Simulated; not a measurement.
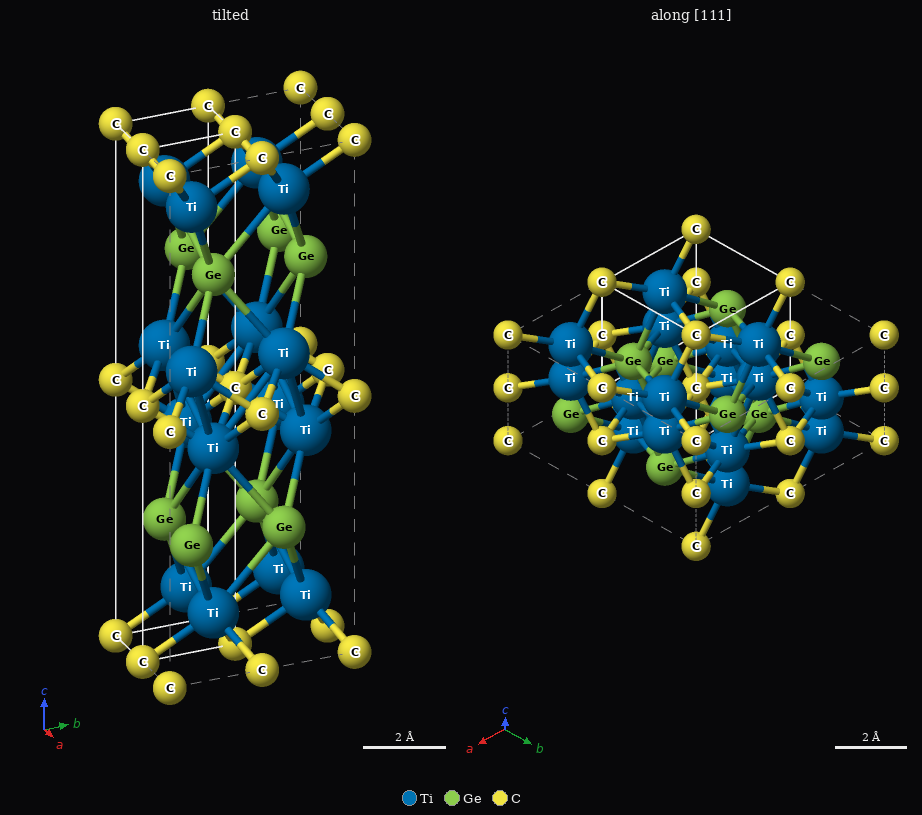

The image is a ball-and-stick drawing of a crystal, viewed slightly off an axis and along [111]. A block of 2×2×1 cells is shown, with one conventional unit cell in solid outline.

Formula: Ti2GeC. Space group: P6_3/mmc (No. 194). Lattice: primitive hexagonal. With Z = 2, the cell contains 4 Ti, 2 Ge, 2 C. Counting atoms within bonding range gives coordination numbers of Ti 9, Ge 6 and C 6. Some metal-metal contacts may not be counted.

The model was built from a structure listed in the Materials Project. Earlier steps of the study may have refined or changed the cell and positions. It was run through an electronic-structure code as a DFT input.

The PBE single point behind this (8 atoms in its input) needed 4.8 s (wall time) on 2 threads (processor not recorded). The program was a development build.
